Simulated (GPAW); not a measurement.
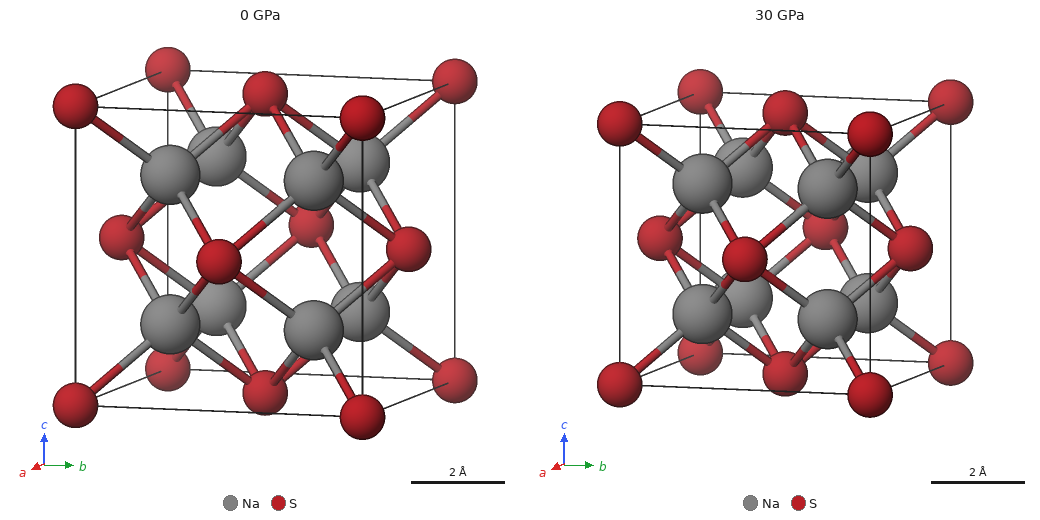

Na₂S, antifluorite, space group Fm-3m (No. 225), relaxed (cell and atoms) under a series of hydrostatic pressures; the conventional cell is drawn at the lowest and the highest, to one scale (sticks follow a distance rule). The start was a structure as deposited in the Crystallography Open Database.

Alike in all runs: GPAW 26.7.0; functional PBEsol; potentials PAW data sets generated in the run's folder for this functional; cutoff 800 eV; k mesh 7 × 7 × 7 on the run's cell of 3 atoms; occupations fermi-dirac, width 0.05 eV; no spin polarisation; no spin-orbit coupling.

```tsv
pressure (GPa)	volume (Å³/atom)	a (Å)
0.0	22.955	6.507
2.0	21.659	6.382
4.9	20.278	6.243
10.1	?	?
19.8	16.576	5.837
30.0	15.235	5.676
```

What equation of state do the given rows imply, and what volume does it predict for the missing row?

The fit gives V0 = 22.96 Å³/atom, B0 = 30 GPa and B0′ = 4.3, which puts the volume at 10.1 GPa at 18.57 Å³/atom. The run gave volume 18.565 Å³/atom; a 6.062 Å.

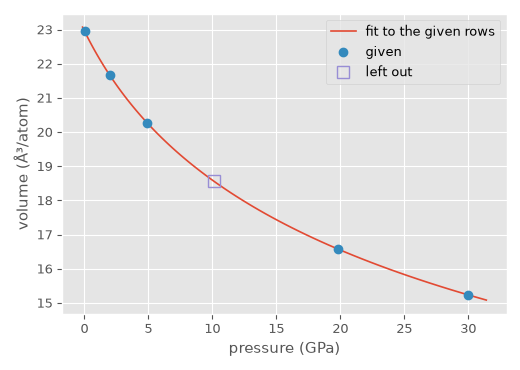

Volume against pressure, with the fit. The structure was kept in its own symmetry, so a change to another phase within this range wouldn't be seen. The gaps aren't listed, since this mesh can miss the band edges.

Caveat: later steps reuse the first step's grids.

Timing: 6 timed runs behind this (PBEsol cell relaxation; inputs of 3 atoms) needed 52 s to 1.7 min of wall time each (median 77 s), on one thread of Arm Neoverse V2. The hosts were shared, so the times are rough.
